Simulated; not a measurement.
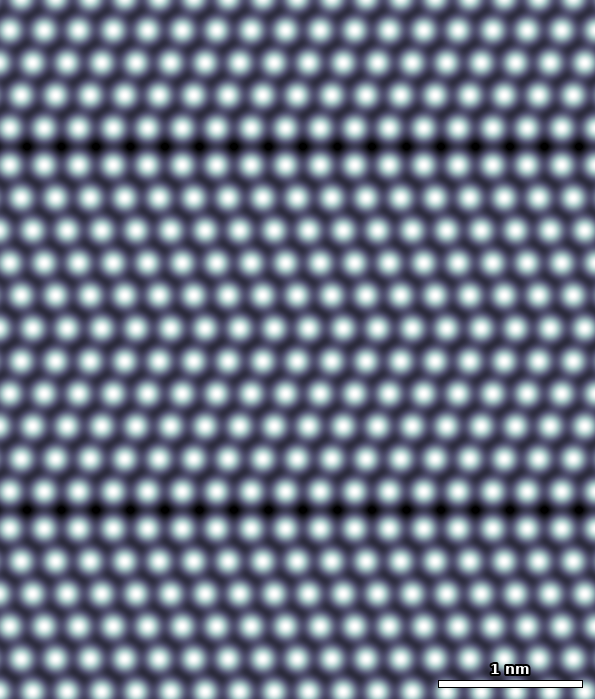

Cross-section of a stack of layers of composition Pt, seen along a direction in its plane, the normal pointing up. Simulated as the projected potential of neutral atoms (B = 0.8 Å²) blurred by a 1.20 Å probe, the thin-sample limit of integrated differential phase contrast. The display is stretched by a gamma of 0.65; percentages refer to the linear signal. Structure used: the geometry relaxed (final pressure about -1.8 GPa) with DFT PBE, scalar-relativistic, plane waves, PAW.

What is the period along the normal, and which planes follow each other within it?

The stack repeats every 25.6 Å with 11 planes (atoms within 0.35 Å in height count as one), going down and then starting over: Pt, Pt, Pt, Pt, Pt, Pt, Pt, Pt, Pt, Pt, Pt. The spacings between them run from 2.3 to 2.6 Å.

Cost: the PBE cell relaxation behind this (11 atoms in its input) needed 5.8 min on 2 threads of Intel Xeon 6975P-C (Granite Rapids), with a peak memory of 1.2 GiB. The host was shared, and the program was a development build.
